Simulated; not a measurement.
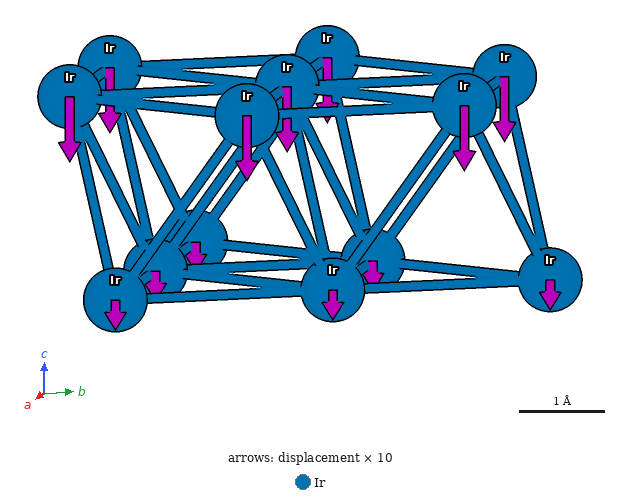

A constrained relaxation of a slab of composition Ir (cut from the Fm-3m phase). The starting structure is drawn; purple arrows show the displacements, 10 times their true length.

The picture is a ball-and-stick view of the atoms within 4.2 Å of the atom that moves most (axes of the 1 × 3 repeat of the cell, outlined in the plane, without the vacuum), seen slightly off an axis.

Case: flat (1 1 1) slab. 12 atoms are held fixed.

These are results of DFT PBE, scalar-relativistic, plane waves, PAW, not measurements. (plane-wave cutoff 420 eV; k-point mesh 2 × 12 × 1; occupations gaussian; smearing width 0.1 eV; no spin polarisation; dipole correction; atoms relaxed in a fixed cell; force threshold 0.02 eV/Å; at most 45 steps)

> Describe the change and its energy.

After 2 accepted moves (3 points after the start) the energy has fallen by 0.108 eV per cell of the calculation. Largest force component left free by the constraints: 0.47 eV/Å at the start, 0.0073 eV/Å at the end. The line search rejected the trial step at point 1 of the run, counted from 0. The largest moves, 0.079 Å, are those of Ir atoms. The lattice vectors keep their values. Among the contacts that change: Ir–Ir 2.737 → 2.703 Å. Cost: 3 min on 4 threads of Intel(R) Xeon(R) 6975P-C (Granite Rapids), with other jobs on the host, peak memory 4.3 GiB.
